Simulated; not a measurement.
**A Fermi-surface study of Ga₂Pt (space group Fm-3m, No. 225)**

```
Ga Pt
1.0
     0.00000    2.95550    2.95550
     2.95550    0.00000    2.95550
     2.95550    2.95550    0.00000
Ga Pt
2 1
Direct
  0.25000 0.25000 0.25000
  0.75000 0.75000 0.75000
  0.00000 0.00000 0.00000
```

These are results of DFT LDA, spin-orbit coupling, plane waves, PAW; levels and slopes on a dense k mesh at the converged density, not measurements. Non-magnetic. With an inversion centre and no moment every band is doubly degenerate; a pair is shown and named once. k mesh for the levels: 28×28×28. Unrelaxed database geometry (residual pressure −3 GPa).

## 1. The sheets

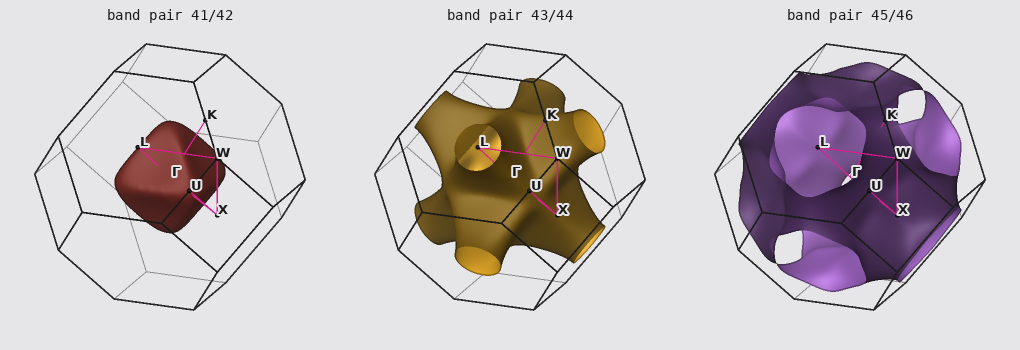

The figure shows the computed Fermi surface of this crystal. Each panel holds one band. The brighter face of a sheet looks towards empty states.

Describe the Fermi surface sheet by sheet.

Answer. Three doubly degenerate bands cross the Fermi level; this is a three-dimensional metal.

Band pair 41/42: one hole pocket in a ring or shell around Γ (6.8 % of the zone) and specks under 0.04 % of the zone, which the mesh doesn't resolve and which may come from the interpolation.
Band pair 43/44: a sheet that is open in all directions, neither an electron nor a hole pocket (the band is filled at X and W and empty at Γ and L).
Band pair 45/46: a sheet that is open in all directions, neither an electron nor a hole pocket (the band is filled at X and W and empty at Γ and L).
The shape of the surface of band pair 41/42 changes its kind within 0.05 eV of this level, so small parts may appear, vanish, join or separate.

How large are the density of states and the plasma frequency?

Answer. The density of states at the Fermi level is 1.2 states/eV per primitive cell. The intraband plasma frequency is 7.7 eV in all directions.

## 2. Weight on the atoms

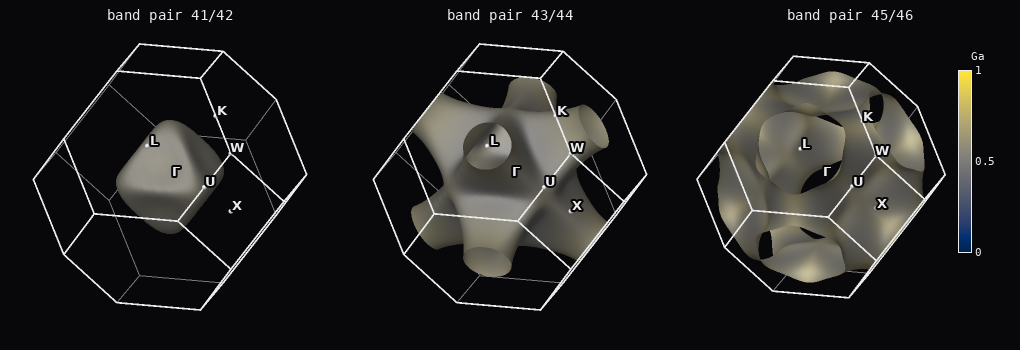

Fermi surface of this crystal, coloured by the weight of the states on Ga (Voronoi cells).

How much Ga character do the sheets have, and what else?

Answer. Band pair 41/42: Ga (59 %) and Pt (41 %). Band pair 43/44: Ga (55 %) and Pt (45 %). Band pair 45/46: Ga (57 %) and Pt (43 %).

## 3. Speeds

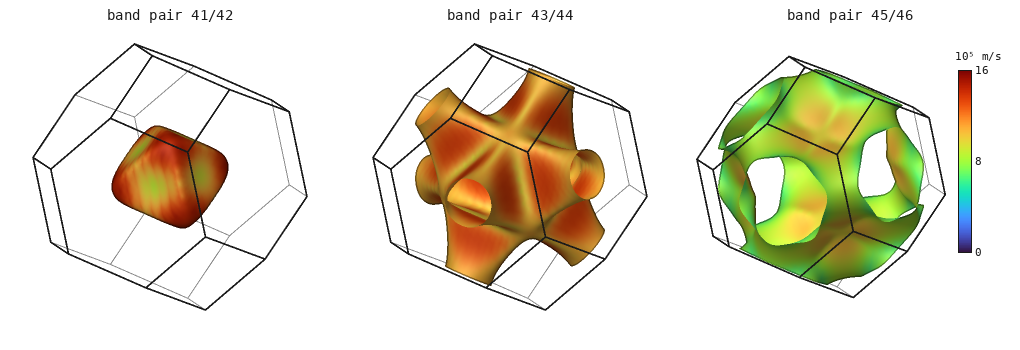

Fermi surface of this crystal, coloured by the Fermi speed.

Give the range and mean of the Fermi speed for each band.

Answer. Band pair 41/42: 8.9 to 15 × 10⁵ m/s over most of the sheet, 11 × 10⁵ m/s on average over states. Band pair 43/44: 10 to 13 × 10⁵ m/s over most of the sheet, 12 × 10⁵ m/s on average over states. Band pair 45/46: 6.9 to 10 × 10⁵ m/s over most of the sheet, 8.5 × 10⁵ m/s on average over states.

Which of these bands adds most to the density of states at the Fermi level?

Answer. Band pair 45/46, with 0.59 of 1.2 states/eV per cell.

The Fermi level moves by 0.017 eV between the self-consistent and the finer mesh, more than the depth of the shallowest pocket, which is therefore unsettled. Necks and pockets thinner than about two mesh steps aren't resolved, so separate pockets may in truth be joined.

Cost: 8.2 min on 1 thread of Arm Neoverse V1, with other jobs on the host, peak memory 1.6 GiB.
